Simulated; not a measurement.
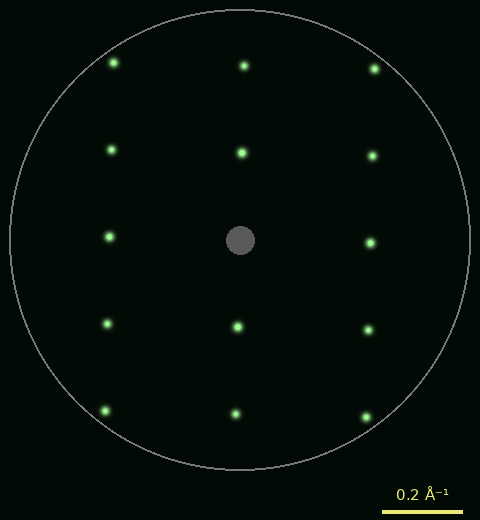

Simulated LEED pattern at 75 eV and normal incidence, from the upper face of a slab model. Spot positions follow from the surface net; brightness is a rough single-scattering estimate from the outer layers, good only for telling present from absent.

Question: What surface net do the spots show?

Answer: The spots form a rectangular reciprocal net with shortest vectors 0.218 and 0.327 Å⁻¹ at 90.0°. The primitive real-space mesh has edges 3.06 and 4.59 Å at 90.0° (or its supplement) and area 14.0 Å².

The slab has composition NbRu (10 atoms a cell, 9.2 Å thick). Structure: coordinates from a relaxation in a fixed cell with DFT PBE, scalar-relativistic, plane waves, PAW.

Timing: the PBE relaxation behind this (10 atoms in its input) took 7.5 min on one thread (processor not recorded). The program was a development build.
